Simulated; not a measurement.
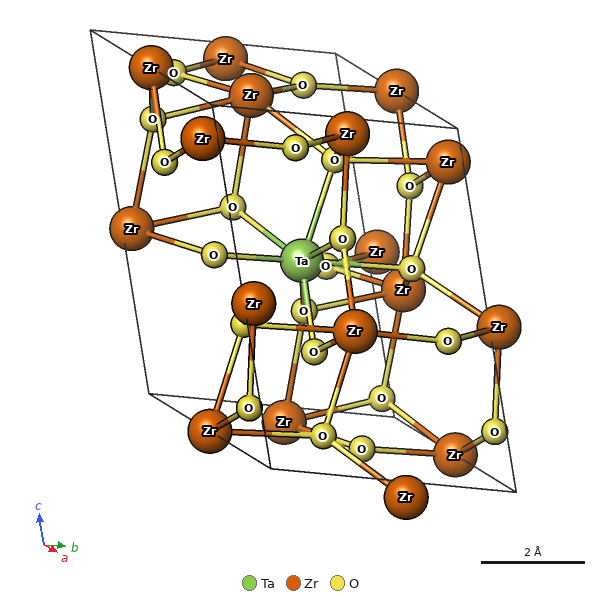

View slightly off an axis, drawn as a ball-and-stick model. The outline marks the supercell. The host is ZrO2, in a cell of 24 sites, and the cell carries a charge of +1.

**What kind of defect was put in?**

Tantalum on a zirconium site (a substitutional impurity). It is bonded to seven O at about 1.9 to 2.2 Å. Some metal-metal contacts may not be counted.

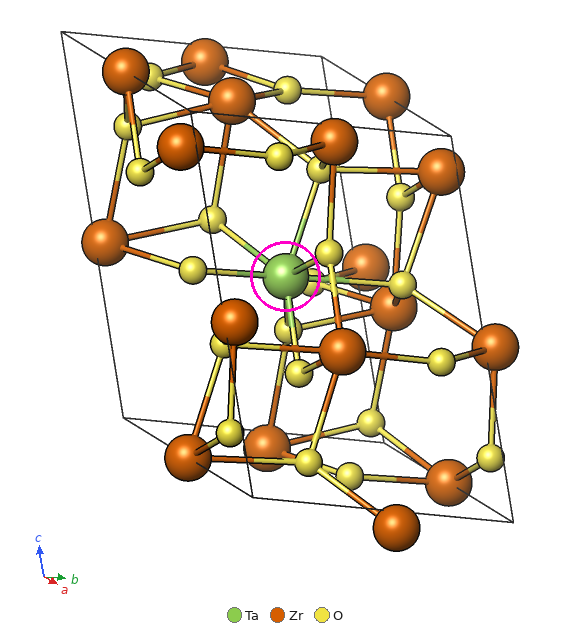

The same cell with a ring at the defect's site.

The atoms were relaxed in the host's cell with the program, DFT PBEsol, scalar-relativistic, plane waves, PAW.

Run time: the PBEsol relaxation behind this (24 atoms in its input) needed 33 s (wall time) on 8 threads of Arm Neoverse N1, with a peak memory of 0.96 GiB. The machine was shared, and the program was a development build.
